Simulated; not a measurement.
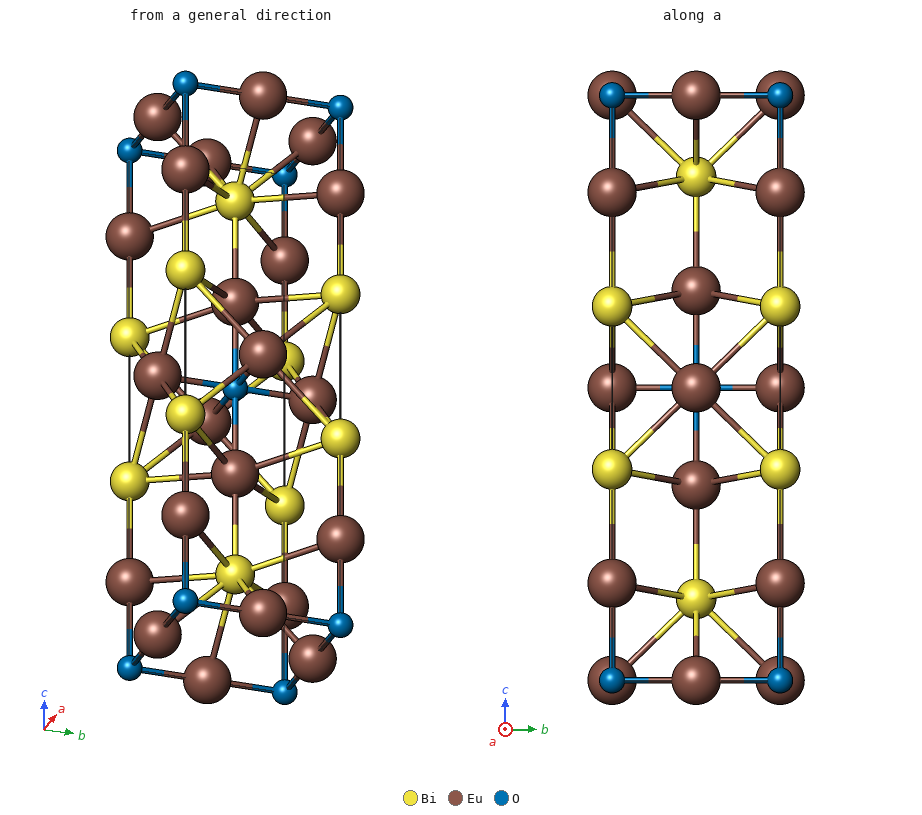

Crystal structure, ball-and-stick style, seen from a general direction and along the a axis. The lines enclose the conventional unit cell; boundary atoms appear with their images.

The cell measures a = 5.009 Å, b = 5.009 Å, c = 17.442 Å, α = 90.00°, β = 90.00°, γ = 90.00°.

Contacts drawn as bonds: Bi–Eu up to 4.34 Å, Eu–O up to 3.40 Å (cut-off distances).

What composition does the cell have?

Eu4Bi2O. The cell holds 8 Eu, 4 Bi, 2 O, counting shared atoms by their share.

What lattice type does the structure have?

Body-centred tetragonal.

State the space group and its number.

I4/mmm (No. 139), with Bi on 4e, Eu on 4c, Eu on 4e and O on 2a.

What does the coordination shell of O look like?

Each O has six Eu in a distorted octahedral arrangement at about 2.5 to 2.9 Å.

What are the neighbours of Bi?

Each Bi has nine Eu at about 3.4 to 3.6 Å.

In how many dimensions do the bonds extend?

The bonds build a three-dimensional framework.

The structure was taken from a structure listed in the Materials Project. The geometry is the end of a relaxation with DFT PBE+U, scalar-relativistic, plane waves, PAW.

Cost: the PBE+U cell relaxation behind this (7 atoms in its input) took 8.2 min of wall time on 8 threads of Intel Xeon Platinum 8488C (Sapphire Rapids), with a peak memory of 3.6 GiB. The host was shared, so the time is rough. The program was a development build.
